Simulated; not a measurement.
**Single-point calculation of GeSe**

- system: GeSe (Fm-3m, 2 atoms in the cell)
- method: DFT PBE, scalar-relativistic, plane waves, PAW

The structure derives from a Materials Project entry. It belongs to a series of runs on one base structure; here: input drawn at random.

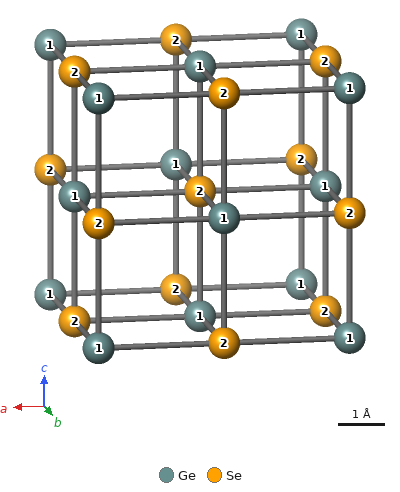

*The input geometry (ball-and-stick view of the cell 4 times as large as that of the calculation, set on its symmetry axes, seen at an oblique angle; atoms are numbered from 1 in the order of the input).*

Near neighbours in the crystal (not all of them lie inside the picture): Ge has 6 Se at 2.81 Å; Se has 6 Ge at 2.81 Å.

Input file
```yaml
crystal:
  lattice:
    - [0.0, 2.8084536552, 2.8084536552]
    - [2.8084536552, 0.0, 2.8084536552]
    - [2.8084536552, 2.8084536552, 0.0]
  atoms:
    - { symbol: Ge, position: [0.0, 0.0, 0.0] }
    - { symbol: Se, position: [0.5, 0.5, 0.5] }
basis:
  ecutwfc: 360
kpoints:
  mp_grid: { grid: [8, 8, 8] }
hamiltonian:
  xc: pbe
scf:
  occupations: { method: tetrahedron_uncorrected }
  mixing: { beta: 0.49, preconditioner: ldos }
  initial_density: { chi_scale: 0, normalization: atom }
  max_iter: 65
output:
  forces: true
  stress: true
  eigenvalues: true
```

Launched with:
```bash
dft run input.yaml --threads 1 --pin off --max-ram 1331MiB --backend cpu --events-out ev --progress --plain --runs-dir out
```

The program's output
```
Error: inconsistent input (scf.mixing.preconditioner, scf.occupations.method): ldos needs the smeared local DOS at the Fermi level to build its model. With no smearing kernel (method: fixed, a smearing width below the step floor, tetrahedron integration, or explicit occupations) the LDOS field is never tabulated. Use a smearing scheme with a finite width, or preconditioner: auto
```

Outcome

| quantity | value |
| --- | --- |
| outcome | refused by the program |
| space group (tolerance 0.01 Å) | Fm-3m (225) |
| hardware | 1 thread of Arm Neoverse N1, 98 GiB of memory available, shared host |

Diagnosis

The program refused the input: “inconsistent input (scf.mixing.preconditioner, scf.occupations.method): ldos needs the smeared local DOS at the Fermi level to build its model. With no smearing kernel (method: fixed, a smearing width below the step floor, tetrahedron integration, or explicit occupations) the LDOS field is never tabulated …”

The PBE single point behind this (2 atoms in its input) lasted 0.02 s of wall time on one thread of Arm Neoverse N1. The machine was shared with other jobs. The program was a development build.
